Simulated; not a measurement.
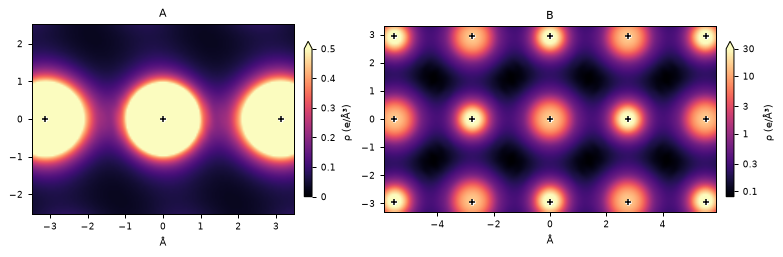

The valence charge density (pseudo) of 2 systems, each on a plane through atoms (crosses mark nuclei in the plane).

Theory: DFT PBE, scalar-relativistic, plane waves, PAW.

System 1: InSb, the (110) plane of the standardised cell. Space group P2; a point of a scan over the structure, not its minimum; a structure from a database of computed crystals, not necessarily the ambient phase; changed on purpose from its base cell (engineering shear strain xy -0.2200, equal normal strain along x and y +0.0000); PAW files of the earlier set (soft_1).

```yaml
crystal:
  lattice:
    - [3.09090, -0.34000, 0.00000]
    - [0.00000, 0.00000, -3.09085]
    - [-0.68571, 6.23374, 0.00000]
  atoms:
    - { symbol: In, position: [0.00000, 0.50000, 0.00000] }
    - { symbol: Sb, position: [0.00000, 0.49837, 0.50000] }
```

System 2: GaSb, the (110) plane of the conventional cell. Space group Immm; a point of a scan over the structure, not its minimum; a structure from a database of computed crystals, not necessarily the ambient phase; computed pressure about 8 GPa in this cell; PAW files of the earlier set (soft_1).

```
CELL_PARAMETERS angstrom
3.09310 0.00000 0.00000
0.00000 4.99803 0.00000
0.00000 0.00000 5.55312
ATOMIC_POSITIONS crystal
Ga 0.00000 0.00000 0.00000
Ga 0.50000 0.50000 0.50000
Sb 0.00000 0.00000 0.50000
Sb 0.50000 0.50000 0.00000
```

Question: Match each panel to its system.

Answer: Panel A is system 1, InSb: the plane holds In and Sb. In–Sb (3.14 Å): ρ at the midpoint is about 0.21 e/Å³. Panel B is system 2, GaSb: the plane holds Ga and Sb. Ga–Sb (2.78 Å): the density is about 0.33 e/Å³ at the midpoint.

Of two timed runs behind this (PBE single point; inputs of 2 atoms), the shorter took 17 s of wall time and the longer 34 s, on 2 threads of Arm Neoverse V1 or Intel Xeon Platinum 8488C (Sapphire Rapids). Launch command: `dft run input.yaml --threads 2 --pin off --max-ram 4096MiB --backend cpu --events-out ev --progress --plain --runs-dir out`. The hosts were shared with other jobs. The program was a development build.
